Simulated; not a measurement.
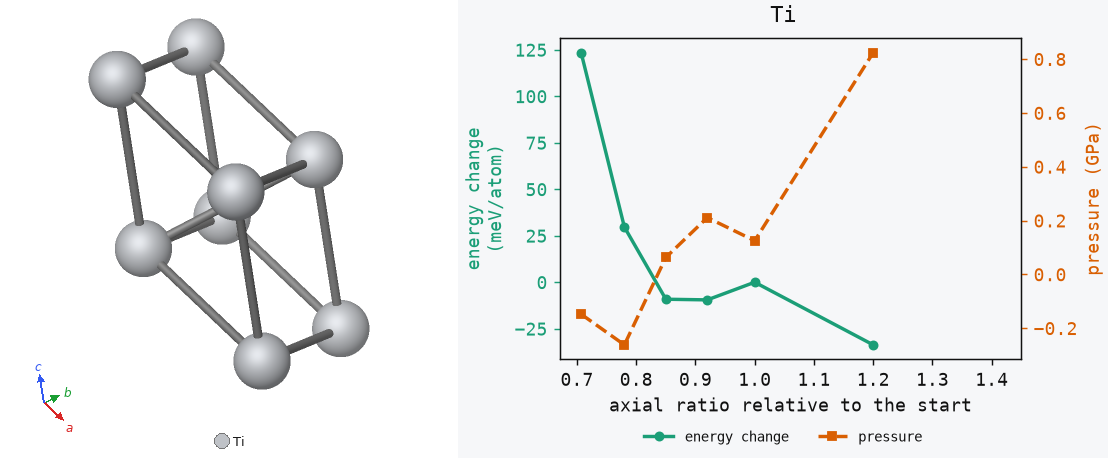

The figure shows the energy change and pressure against relative axial ratio for Ti, space group Im-3m (No. 229). The cell is drawn beside the plot.

Starting cell:
```
CELL_PARAMETERS angstrom
-1.62589 1.62589 1.62589
1.62589 -1.62589 1.62589
1.62589 1.62589 -1.62589
ATOMIC_POSITIONS crystal
Ti 0.00000 0.00000 0.00000
```

Method: deformation of a crystal at fixed volume, lengths along the axis scaled against those across it, fractional coordinates fixed, by plane-wave density functional theory with PAW datasets, free energies less that of the undisturbed cell, pressure positive in compression; scalar-relativistic. Level: r2SCAN, no spin polarisation.

```csv
setting,value
wave cutoff,500 eV
k mesh,28×28×28
occupations,Gaussian
smearing width,0.15 eV
k shift,"(0, 0, 0) (mesh steps)"
start,relaxed
path,tetragonal
axis direction,"(0, 0, 1) (Cartesian unit vector)"
```

The points at relative axial ratio 1.300 and 1.414 are left out of the plot. What values does the calculation give there?

```csv
axial ratio relative to the start,energy change (meV/atom),pressure (GPa)
1.300,-53,1.036
1.414,-61,1.140
```

Run times: 8 of the runs behind this (r2SCAN single point) needed 18 to 37 s of wall time each (median 36 s), on one thread of Arm Neoverse V1. Launch command: `dft run input.yaml --threads 1 --pin off --max-ram 2560MiB --backend cpu --events-out ev --progress --plain --runs-dir out`. The hosts were shared, so the times are rough. The program was a development build.
